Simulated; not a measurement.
# MoS$_{2}$: geometry relaxation (part 2 of 2)

The same run, continued: MoS$_{2}$ (9 atoms in the cell); DFT PBEsol, scalar-relativistic, plane waves, PAW, no spin polarisation; cutoff 420 eV, 12×12×2 k-mesh, Gaussian smearing of 0.02 eV. The structure derives from a Materials Project entry. It belongs to a series of runs on one base structure; here: biaxial strain in the a-b plane, c and atoms relaxed: -2.0 %.

Geometry of the input (Å; fractional positions):
```
3.0802  0.0000  0.0000
-1.5401  2.6675  0.0000
0.0000  0.0000  19.0814
Mo 0.0000  0.0000  0.0002
Mo 0.6667  0.3333  0.3336
Mo 0.3333  0.6667  0.6669
S  0.3333  0.6667  0.2509
S  0.6667  0.3333  0.0828
S  0.0000  0.0000  0.5843
S  0.3333  0.6667  0.4162
S  0.6667  0.3333  0.9176
S  0.0000  0.0000  0.7495
```

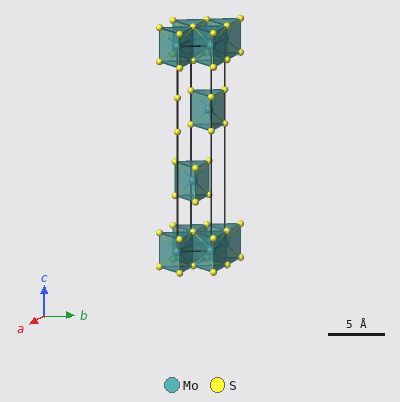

Figure 1. The geometry at step 3 of the log (polyhedral view of the cell of the calculation, seen slightly off an axis; polyhedra are completed across the faces of the cell).

```
basis re-selected at this cell: Δ(F+E_penalty+E_count) = -3.850e-5 eV, ΔP = +0.000 GPa vs the last step (what re-selecting the basis moved, of the pressure what is left beyond the Pulay correction that the steps carried, after the strain that the cell walked since its last selection, with what the two solves' SCF thresholds leave and, on support functions, any second-order correction that the steps lacked; it is no measure of the basis error at this ecutwfc). This SCF's stress stands 1.33e-2 GPa from its target on what of the cell is left free (relax.cell.stress_tol is 1.50e-2 GPa) and its largest allowed force component is 8.26e-4 eV/Å (relax.f_tol is 8.00e-3 eV/Å): within both
SCF converged after 5 iterations
Free energy (F): -20010.389144 eV
Harris-Foulkes:  -20010.389144 eV  (|F-HF|=1.09e-11)
Internal energy: -20010.389144 eV  (E = F + TS)
E sigma→0 (E₀):  -20010.389144 eV
Fermi energy:    11.391684 eV
--- Per-component energies (eV) ---
  E_band       = -452.240189
  E_kinetic    = 1976.760108
  E_local      = -6303.372419  (includes V_loc(G=0)·N_el)
  E_nonlocal   = 604.781028
  E_hartree    = 2476.046093
  E_xc         = -1130.096101
  E_vxc        = -1217.766199  (∫ρ·V_xc dr)
  E_paw        = -12936.156420  (= ΣΔE_a)
  E_vpaw       = -464.735100  (= ΣTr[D̂ρ^β])
  E_aug_tail   = 0.000091  (compensation charges beyond the density's cutoff)
  E_ewald      = -4699.351119
  E_core_change = 0.999594  (= ΣΔE_core)
  E_smearing   = -0.000000  (= −TS)
  E_closure    = -0.000000  (closes the sum)
  Σ components = -20010.389144   (vs F -20010.389144, Δ=0.00e0)
--- Forces (eV/Å), atoms counted from 1 ---
  atom   1  Mo    -0.00000000     0.00000000    -0.00013867
  atom   2  Mo    -0.00000000     0.00000000    -0.00013867
  atom   3  Mo    -0.00000000     0.00000000    -0.00013867
  atom   4  S      0.00000000     0.00000000    -0.00068725
  atom   5  S      0.00000000     0.00000000     0.00082594
  atom   6  S      0.00000000     0.00000000    -0.00068725
  atom   7  S      0.00000000     0.00000000     0.00082594
  atom   8  S      0.00000000     0.00000000    -0.00068725
  atom   9  S      0.00000000     0.00000000     0.00082594
  max |Σ_I F_I| component: 7.06e-8 eV/Å
--- Stress (GPa, compression-positive) ---
        5.848781       0.000000      -0.000000
       -0.000000       5.848781       0.000000
       -0.000000       0.000000       0.013291
  P = ⅓ Tr σ = 3.9036 GPa (39.036 kbar)
--- Band table (eV; the first three rows and the last of 38) ---
  k-point 0: bands = ["-50.1951", "-50.1951", "-50.1951", "-24.4482", "-24.4482", "-24.4481", "-24.0947", "-24.0947", "-24.0947", "-24.0947", "-24.0947", "-24.0947", "-4.0652", "-3.9287", "-3.9287", "-2.7144", "-2.7144", "-2.4791", "4.0838", "4.6432", "4.6432", "7.8469", "7.8469", "7.9585", "7.9585", "7.9585", "7.9585", "7.9646", "7.9646", "9.1473", "9.1473", "9.1599", "9.1599", "9.1599", "9.1599", "9.4455", "9.6324", "10.6789", "10.6789", "13.4681", "13.4681", "13.5123", "13.5123", "13.5123", "13.5123", "13.7036", "13.7036", "13.7036"]
  k-point 1: bands = ["-50.1951", "-50.1951", "-50.1951", "-24.4482", "-24.4481", "-24.4481", "-24.0947", "-24.0947", "-24.0947", "-24.0947", "-24.0947", "-24.0947", "-4.0240", "-4.0240", "-3.8717", "-2.8028", "-2.5540", "-2.5540", "4.2511", "4.2511", "4.8901", "7.4568", "7.9565", "7.9565", "7.9626", "7.9626", "7.9626", "7.9626", "8.6680", "8.6680", "9.1515", "9.1515", "9.1515", "9.1515", "9.1641", "9.1641", "10.2462", "10.2462", "10.8224", "13.4812", "13.4812", "13.4812", "13.4812", "13.5328", "13.5328", "13.6771", "13.6771", "13.7472"]
  k-point 2: bands = ["-50.1912", "-50.1912", "-50.1912", "-24.4409", "-24.4409", "-24.4409", "-24.1309", "-24.1309", "-24.1309", "-24.1028", "-24.1028", "-24.1028", "-3.9465", "-3.8109", "-3.8108", "-2.6600", "-2.6598", "-2.4323", "4.2193", "4.7729", "4.7730", "7.6130", "7.6138", "7.7056", "7.7062", "7.7111", "8.0794", "8.0846", "8.0890", "8.5149", "8.9599", "8.9669", "8.9799", "9.1982", "9.2161", "9.6606", "9.8380", "10.5876", "10.5888", "13.3244", "13.3439", "13.3506", "13.3799", "13.4211", "13.4642", "13.5313", "13.5769", "13.6131"]
  k-point 37: bands = ["-50.1295", "-50.1295", "-50.1295", "-24.4856", "-24.4856", "-24.4856", "-24.4298", "-24.4298", "-24.4298", "-24.3260", "-24.3260", "-24.3260", "-1.4882", "-1.4882", "-1.4882", "-1.3912", "-1.3912", "-1.3912", "4.6697", "4.6697", "4.6697", "5.5332", "5.5332", "5.5332", "6.0941", "6.0941", "6.0941", "6.8420", "6.8420", "6.8420", "7.3450", "7.3450", "7.3450", "8.1139", "8.1139", "8.1139", "10.4735", "10.4735", "10.4735", "12.5242", "12.5242", "12.5242", "13.2820", "13.2820", "13.2820", "14.2642", "14.2642", "14.2642"]
--- Relaxed structure (4 steps of the walk, 4 accepted, 1 SCFs on fresh bases) ---
  F+E_penalty+E_count = -20010.38914438 eV   max|allowed force component| = 8.259e-4 eV/Å   (the final SCF, on the basis selected at the relaxed cell)
  cell:  # Å, volume = 157.2794 Å³
    - [3.0802083479402436, 2.886746108554562e-11, 3.227116731165727e-33]
    - [-1.5401041739951218, 2.6675386782507147, -6.186810298680258e-33]
    - [1.9991515939085584e-32, -3.2713389718503704e-32, 19.141727196142806]
  atoms:
    - { symbol: Mo, position: [-2.197273122112211e-34, 3.324708496904737e-34, 0.00023134811823860712] }
    - { symbol: Mo, position: [0.6666666666666666, 0.33333333333333326, 0.33356468145157187] }
    - { symbol: Mo, position: [0.3333333333333333, 0.6666666666666666, 0.6668980147849052] }
    - { symbol: S, position: [0.3333333333333333, 0.6666666666666666, 0.2509783622696882] }
    - { symbol: S, position: [0.6666666666666666, 0.33333333333333326, 0.08278928964540641] }
    - { symbol: S, position: [9.002684111415837e-34, -7.3446643470945145e-34, 0.5843116956030217] }
    - { symbol: S, position: [0.3333333333333333, 0.6666666666666666, 0.41612262297873975] }
    - { symbol: S, position: [0.6666666666666666, 0.33333333333333326, 0.9176450289363548] }
    - { symbol: S, position: [-1.391661311304292e-33, -1.7612932948473467e-33, 0.7494559563120731] }
```

Trajectory as extended XYZ (Å, eV, eV/Å), 5 frames, from step=1 to step=5:
```
9
Lattice="3.0802 0.0000 0.0000 -1.5401 2.6675 0.0000 0.0000 0.0000 19.0814" Properties=species:S:1:pos:R:3:forces:R:3 step=1 energy=-20010.38818 pressure_GPa=4.36
Mo    0.0000    0.0000    0.0044    0.0000   0.0000  -0.0002
Mo    1.5401    0.8892    6.3649    0.0000   0.0000  -0.0002
Mo    0.0000    1.7784   12.7254    0.0000   0.0000  -0.0002
S     0.0000    1.7784    4.7879    0.0000   0.0000  -0.0758
S     1.5401    0.8892    1.5808    0.0000   0.0000   0.0760
S     0.0000    0.0000   11.1484    0.0000   0.0000  -0.0758
S     0.0000    1.7784    7.9413    0.0000   0.0000   0.0760
S     1.5401    0.8892   17.5089    0.0000   0.0000  -0.0758
S     0.0000    0.0000   14.3018    0.0000   0.0000   0.0760
9
Lattice="3.0802 0.0000 0.0000 -1.5401 2.6675 0.0000 0.0000 0.0000 19.1120" Properties=species:S:1:pos:R:3:forces:R:3 step=2 energy=-20010.38902 pressure_GPa=3.80
Mo    0.0000    0.0000    0.0044    0.0000   0.0000   0.0002
Mo    1.5401    0.8892    6.3751    0.0000   0.0000   0.0002
Mo    0.0000    1.7784   12.7458    0.0000   0.0000   0.0002
S     0.0000    1.7784    4.7931    0.0000   0.0000   0.0229
S     1.5401    0.8892    1.5859    0.0000   0.0000  -0.0230
S     0.0000    0.0000   11.1638    0.0000   0.0000   0.0229
S     0.0000    1.7784    7.9566    0.0000   0.0000  -0.0230
S     1.5401    0.8892   17.5345    0.0000   0.0000   0.0229
S     0.0000    0.0000   14.3272    0.0000   0.0000  -0.0230
9
Lattice="3.0802 0.0000 0.0000 -1.5401 2.6675 0.0000 0.0000 0.0000 19.1290" Properties=species:S:1:pos:R:3:forces:R:3 step=3 energy=-20010.38911 pressure_GPa=3.90
Mo    0.0000    0.0000    0.0044    0.0000   0.0000  -0.0002
Mo    1.5401    0.8892    6.3808    0.0000   0.0000  -0.0002
Mo    0.0000    1.7784   12.7571    0.0000   0.0000  -0.0002
S     0.0000    1.7784    4.7999    0.0000   0.0000   0.0010
S     1.5401    0.8892    1.5848    0.0000   0.0000  -0.0008
S     0.0000    0.0000   11.1762    0.0000   0.0000   0.0010
S     0.0000    1.7784    7.9611    0.0000   0.0000  -0.0008
S     1.5401    0.8892   17.5526    0.0000   0.0000   0.0010
S     0.0000    0.0000   14.3375    0.0000   0.0000  -0.0008
9
Lattice="3.0802 0.0000 0.0000 -1.5401 2.6675 0.0000 0.0000 0.0000 19.1417" Properties=species:S:1:pos:R:3:forces:R:3 step=4 energy=-20010.38911 pressure_GPa=3.90
Mo    0.0000    0.0000    0.0044    0.0000   0.0000  -0.0001
Mo    1.5401    0.8892    6.3850    0.0000   0.0000  -0.0001
Mo    0.0000    1.7784   12.7656    0.0000   0.0000  -0.0001
S     0.0000    1.7784    4.8042    0.0000   0.0000  -0.0007
S     1.5401    0.8892    1.5847    0.0000   0.0000   0.0008
S     0.0000    0.0000   11.1847    0.0000   0.0000  -0.0007
S     0.0000    1.7784    7.9653    0.0000   0.0000   0.0008
S     1.5401    0.8892   17.5653    0.0000   0.0000  -0.0007
S     0.0000    0.0000   14.3459    0.0000   0.0000   0.0008
9
Lattice="3.0802 0.0000 0.0000 -1.5401 2.6675 0.0000 0.0000 0.0000 19.1417" Properties=species:S:1:pos:R:3:forces:R:3 step=5 energy=-20010.38914 pressure_GPa=3.90
Mo    0.0000    0.0000    0.0044    0.0000   0.0000  -0.0001
Mo    1.5401    0.8892    6.3850    0.0000   0.0000  -0.0001
Mo    0.0000    1.7784   12.7656    0.0000   0.0000  -0.0001
S     0.0000    1.7784    4.8042    0.0000   0.0000  -0.0007
S     1.5401    0.8892    1.5847    0.0000   0.0000   0.0008
S     0.0000    0.0000   11.1847    0.0000   0.0000  -0.0007
S     0.0000    1.7784    7.9653    0.0000   0.0000   0.0008
S     1.5401    0.8892   17.5653    0.0000   0.0000  -0.0007
S     0.0000    0.0000   14.3459    0.0000   0.0000   0.0008
```

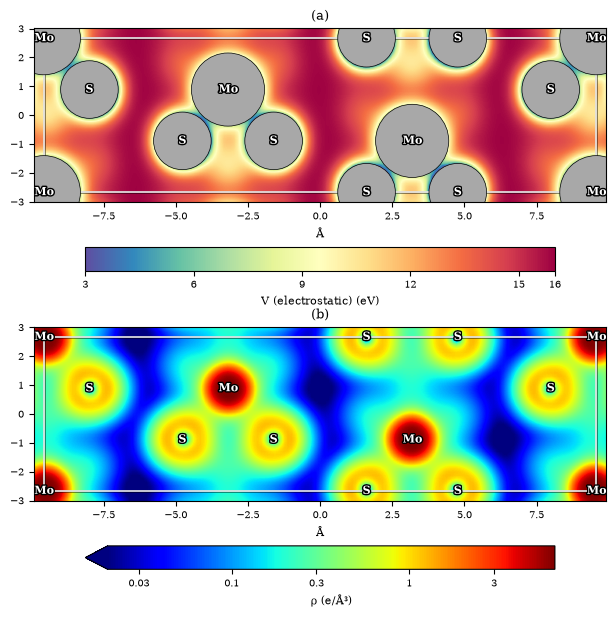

Figure 2. (a) electrostatic potential energy of an electron; (b) valence pseudo-density on the (110) plane of the conventional cell. Grey discs, where drawn, cover atomic cores. Atoms in the plane: Mo and S. Mo–S (2.38 Å): ρ is about 0.64 e/Å³ halfway. Away from the nuclei the density in this plane falls to 0.01 e/Å³ at its lowest. Outside the cores the potential energy rises away from the atoms and is highest about 2.3 Å from the nearest atoms; outside the discs it spans about 12 eV, and its zero is arbitrary. The plotted fields are those of the smooth pseudo-waves, so they aren't physical inside the PAW spheres.

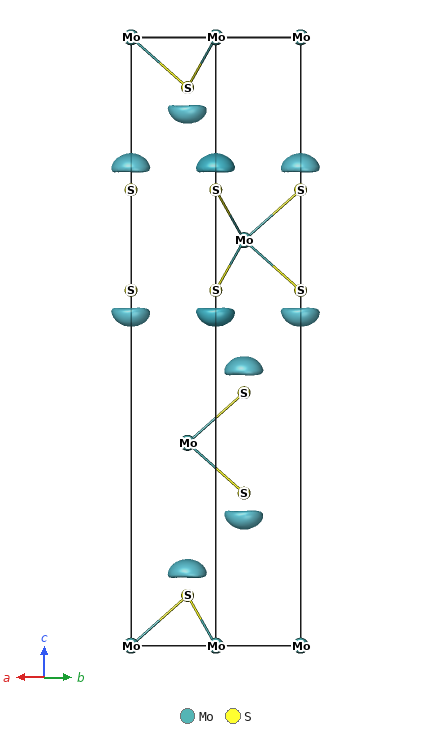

Figure 3. Isosurface of the electron localisation function at 0.9 (cyan), seen along [110]. Only the valence region is drawn (cores and ρ < 0.01 e/Å³ removed). Sticks mark near contacts. The outline is the cell set on symmetry axes. Values along some short contacts: Mo–S (2.38 Å): the ELF is about 0.45 at the midpoint.

Cost: the PBEsol cell relaxation behind this (9 atoms in its input) took 2.9 min (wall time) on one thread of Intel Xeon Platinum 8259CL (Skylake/Cascade Lake), with a peak memory of 0.58 GiB. The command was `dft run input.yaml --threads 1 --pin off --max-ram 2560MiB --backend cpu --events-out ev --progress --plain --runs-dir out`. The host was shared, and the program was a development build.
